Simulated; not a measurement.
RbCl: several calculations on one system

Part 1: Relaxation

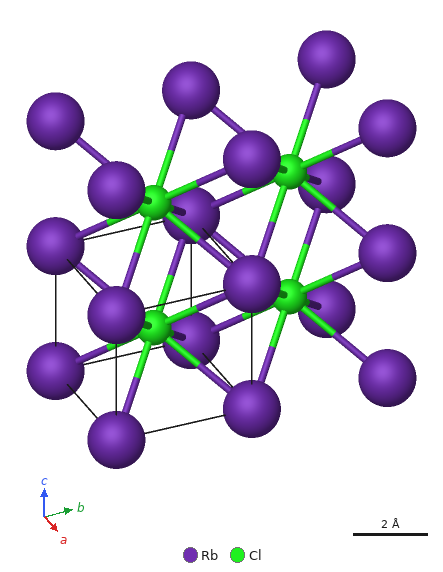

Starting structure of a crystal of RbCl (set up in P4/mmm). Style: ball-and-stick. Shown: the cell of the calculation, repeated 1 × 2 × 2 with one cell outlined, from a free direction.

Case: biaxial strain in the a-b plane of +1.5 %; c and atoms relaxed.

Computed with DFT PBE, scalar-relativistic, plane waves, PAW.

The input:
```yaml
crystal:
  lattice:
    - [4.0584565512, 0.0, 0.0]
    - [0.0, 4.0584565512, 0.0]
    - [0.0, 0.0, 3.9624930466]
  atoms:
    - { symbol: Rb, position: [0.0, 0.0, 0.0] }
    - { symbol: Cl, position: [0.5, 0.5, 0.5] }
basis:
  ecutwfc: 420
kpoints:
  mp_grid: { grid: [6, 6, 6] }
hamiltonian:
  xc: pbe
scf:
  occupations: { method: gaussian, width: 0.02 }
output:
  forces: true
  stress: true
  eigenvalues: true
relax:
  adjacent_minimum: "off"
  f_tol: 0.008
  max_steps: 40
  cell: { stress_tol: 0.05, fix: [a, b, gamma] }
```

### What does the optimiser find from here?

The atoms keep their places relative to the cell (all moves are under 0.005 Å). Cell: a = b unchanged at 4.058 Å, c 3.962 → 3.988 Å (+0.7 %). Volume +0.7 %. Among the contacts that change: Rb1–Cl2 3.487 → 3.495 Å. The space group stays P4/mmm (No. 123). After 2 accepted moves (3 points after the start) the energy has fallen by 0.3 meV per cell of the calculation. All forces vanish by symmetry, so only the cell relaxes. Pressure: −0.29 GPa at the start and −0.38 GPa at the end. The SCF was repeated once at an unchanged geometry on a basis and grid sized afresh for the cell, which shifted the energy by less than 0.05 meV per cell of the calculation at most.

Part 2: Relaxation

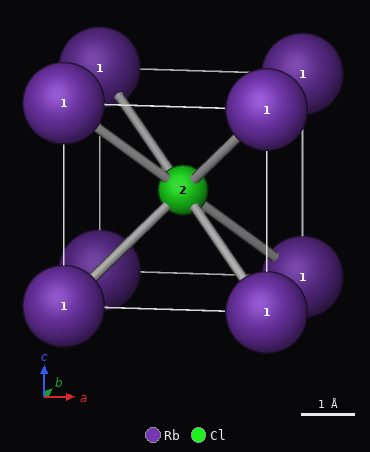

A crystal of RbCl (set up in Pm-3m), before the relaxation. Style: ball-and-stick. Shown: the cell of the calculation, slightly off an axis.

Computed with DFT PBE, scalar-relativistic, plane waves, PAW.

Input
```yaml
crystal:
  lattice:
    - [3.93597051, 0.0, 0.0]
    - [0.0, 3.93597051, 0.0]
    - [0.0, 0.0, 3.93597051]
  atoms:
    - { symbol: Rb, position: [0.0, 0.0, 0.0] }
    - { symbol: Cl, position: [0.5, 0.5, 0.5] }
basis:
  ecutwfc: 420
kpoints:
  mp_grid: { grid: [6, 6, 6] }
hamiltonian:
  xc: pbe
scf:
  occupations: { method: gaussian, width: 0.02 }
output:
  forces: true
  stress: true
  eigenvalues: true
relax:
  adjacent_minimum: "off"
  f_tol: 0.005
  max_steps: 80
  cell: { stress_tol: 0.05 }
```

> Where does the relaxation end?

No atom moves by more than 0.005 Å relative to the cell. The volume changes by +4.8 %, with a = b = c 3.936 → 3.998 Å (+1.6 %). Near-neighbour distances that change, for instance: Rb1–Cl2 3.409 → 3.463 Å. The space group stays Pm-3m (No. 221). After 2 accepted moves (3 points after the start) the energy has fallen by 4.3 meV per atom. All forces vanish by symmetry, so only the cell relaxes. The pressure goes from 0.93 to 0.04 GPa. The SCF was repeated once at an unchanged geometry on a basis and grid sized afresh for the cell, which shifted the energy by less than 0.05 meV per atom at most. The run took roughly 5 core-seconds on a shared host.

The end point in the same view:

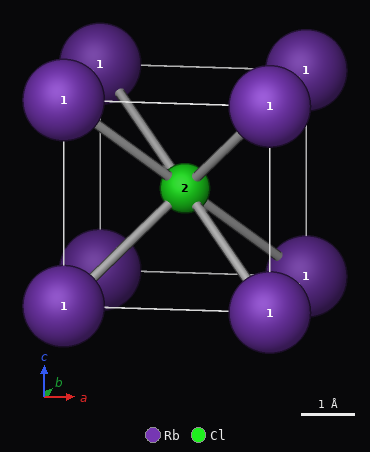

Part 3: Series

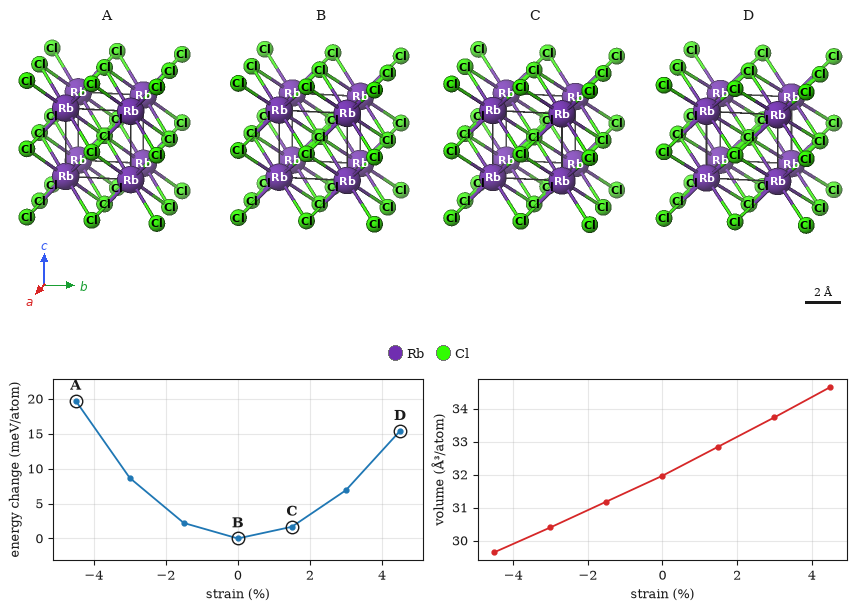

Members of a series of calculations on crystalline RbCl (set up in Pm-3m), marked on the first curve. The picture is a ball-and-stick view of the cell of the calculation, seen slightly off an axis.

Level of theory: DFT PBE, scalar-relativistic, plane waves, PAW. Set-up: plane-wave cutoff 420 eV; k-point mesh 6 × 6 × 6; occupations gaussian; smearing width 0.02 eV; no spin polarisation.

Question: Which kind of strain is it, and how does the structure respond?

Answer: Biaxial strain in the a–b plane, c and atoms relaxed. A (strain −4.5 %): energy change 19.7 meV/atom, volume 29.65 Å³ per atom. B (strain 0.0 %): energy change 0.0 meV/atom, volume 31.96 Å³ per atom. C (strain 1.5 %): energy change 1.7 meV/atom, volume 32.85 Å³ per atom. D (strain 4.5 %): energy change 15.4 meV/atom, volume 34.65 Å³ per atom. The rest compares A with D. Cell: a = b 3.819 → 4.178 Å (+9.4 %), c 4.067 → 3.969 Å (−2.4 %). Volume +16.9 %. Some distances before and after: Cl–Rb 3.380 → 3.559 Å.

Hardware for the timed run behind this: one thread of Arm Neoverse V1. The machine was shared with other jobs. The program was a development build.
